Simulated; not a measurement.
Here is a crystal structure:

```
W Se
1.0
     3.31794    0.00000    0.00000
    -1.65897    2.87342    0.00000
     0.00000    0.00000   16.65814
W Se
1 2
Cartesian
  0.0000 0.0000 8.3291
  0.0000 1.9156 9.9913
  0.0000 1.9156 6.6668
```

Q: Characterise the structure given above.

A: Composition: WSe₂. Atoms per cell: 3 (1 W, 2 Se). The polyhedra are WSe6 trigonal prisms; they share edges. W bonds to six Se in a trigonal prismatic arrangement at 2.54 Å. Se is coordinated by three W in a trigonal pyramidal arrangement at 2.54 Å. Some metal-metal contacts may not be counted. The contacts within bonding distance build WSe2 layers parallel to (001).

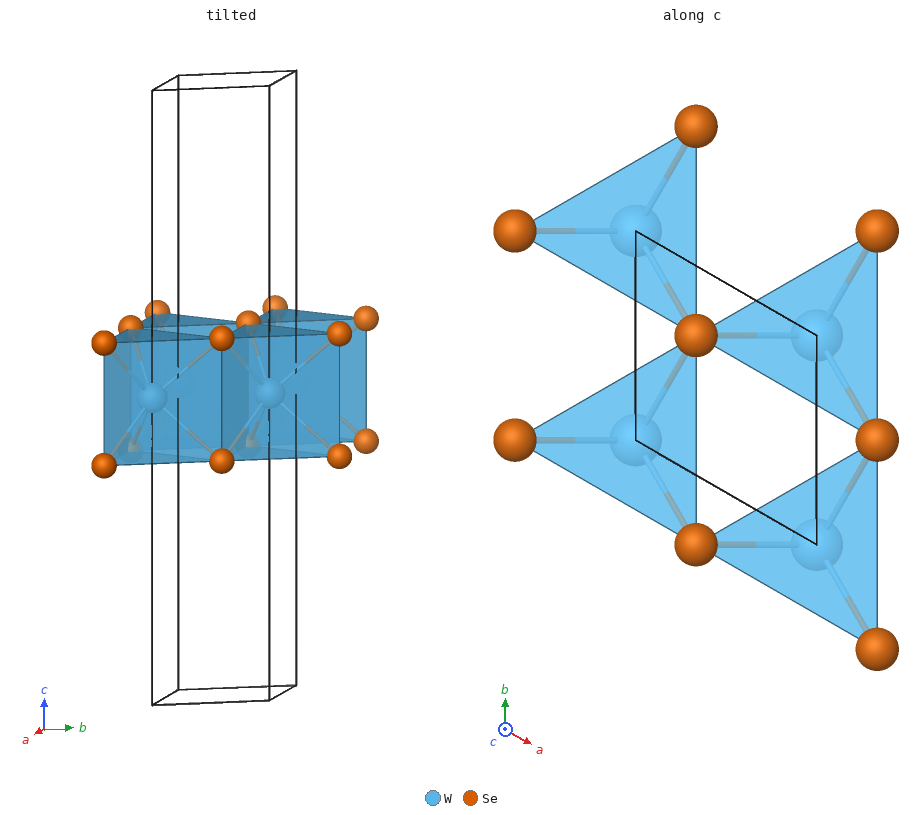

Structure drawing (polyhedral), viewed slightly off an axis and along the c axis. The edges of the simulation cell are marked. Some atoms of the next cells are drawn as well.

The cell started as a structure based on an entry of the Materials Project. Earlier steps of the study may have refined or changed the cell and positions. The program was used for an electronic-structure calculation on it.

Run time: the PBE+D3(BJ) single point behind this (3 atoms in its input) took 1.3 s of wall time on 2 threads of Arm Neoverse V2, with a peak memory of 0.36 GiB. The command was `dft run input.yaml --threads 2 --pin off --max-ram 5120MiB --backend cpu --events-out ev --progress --plain --runs-dir out`. The host was shared with other jobs. The program was a development build.
